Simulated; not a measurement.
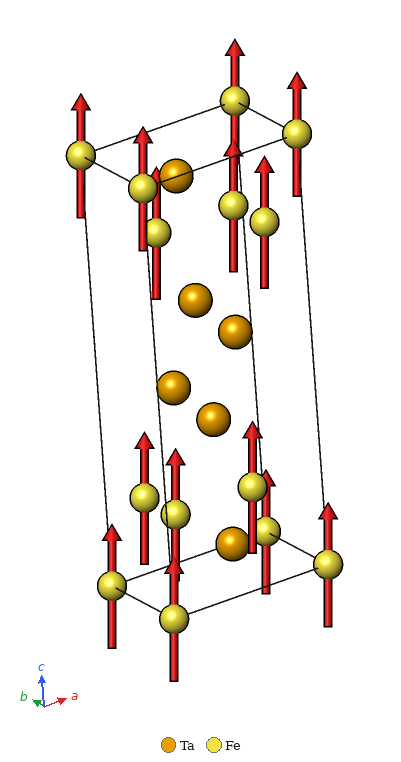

View slightly off an axis, drawn as a spheres-only model. The wireframe shows the cell (the run's own, in a reduced setting). Arrows are the site magnetic moments above 0.25 μB; longer means larger, and red and blue are up and down (without spin-orbit coupling the axis itself is arbitrary).

This is the state reached for Ta6Fe7. Computed with DFT PBE, scalar-relativistic, plane waves, PAW. Settings: a kinetic-energy cutoff of 420 eV, k-points about 0.13 Å⁻¹ apart, Gaussian smearing of 0.1 eV, collinear spins.

### What is the magnetic arrangement?

Parallel main moments (within this cell). Site moments: 7 Fe +1.2 to +1.5 μB. The net spin moment of the whole cell is 8.7 μB, including what lies between the atoms and on sites without an arrow.

The structure was taken from a structure listed in the Materials Project. What is shown is the relaxed result from DFT PBE, scalar-relativistic, plane waves, PAW.

The PBE cell relaxation behind this (13 atoms in its input) took 15 min of wall time on 4 threads of AMD EPYC 7R43 (Zen 3), with a peak memory of 5.1 GiB. The host was shared, and the program was a development build.
